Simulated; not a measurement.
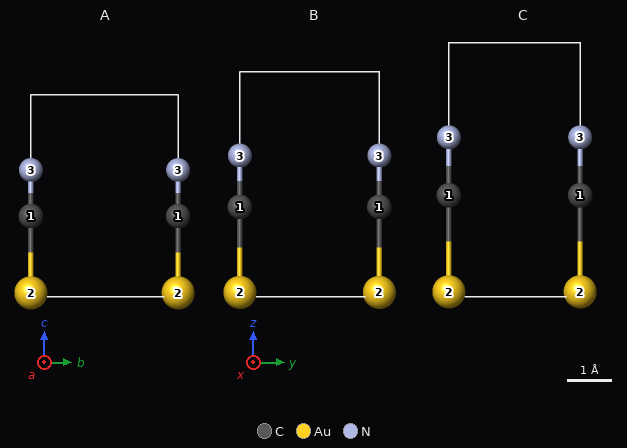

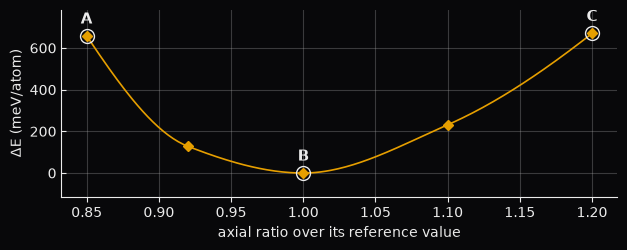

Energy scan for a crystal of AuCN (P6mm), in which the ratio of the cell's length along z to its lengths across, counted as 1 for the reference, is changed at fixed volume (a c/a path), with the atoms kept at their fractional coordinates. x, y and z are the Cartesian axes of the input. The lettered frames are marked on the plot. A ball-and-stick model of the cell of the calculation, seen along the a axis.

Theory: DFT r2SCAN, scalar-relativistic, plane waves, PAW. Set-up: plane-wave cutoff 500 eV; k-point mesh 9 × 9 × 6; occupations gaussian; smearing width 0.05 eV; no spin polarisation. Energies (free energies at the smearing named) are counted from the cell as listed in its source, which wasn't relaxed.

**Read off the main features of the energy profile.**

Of the computed points the lowest is at the relative ratio 1.00, 0 meV/atom. At the ends of the scan the energy is 658 meV/atom (0.85) and 670 meV/atom (1.20). The unrelaxed reference is under a pressure of −3.5 GPa. The distortion keeps the space group P6mm. At the relative ratio 1.20 the cell of the drawing goes a 3.662 → 3.446 Å, b 3.662 → 3.446 Å, c 5.113 → 5.774 Å.

Time and hardware: 5 of the runs behind this (r2SCAN single point; inputs of 3 atoms) took 12 to 14 s of wall time each (median 13 s), on one thread (processor not recorded). Launch command: `dft run input.yaml --threads 1 --pin off --max-ram 1228MiB --backend cpu --events-out ev --progress --plain --runs-dir out`. The program was a development build.
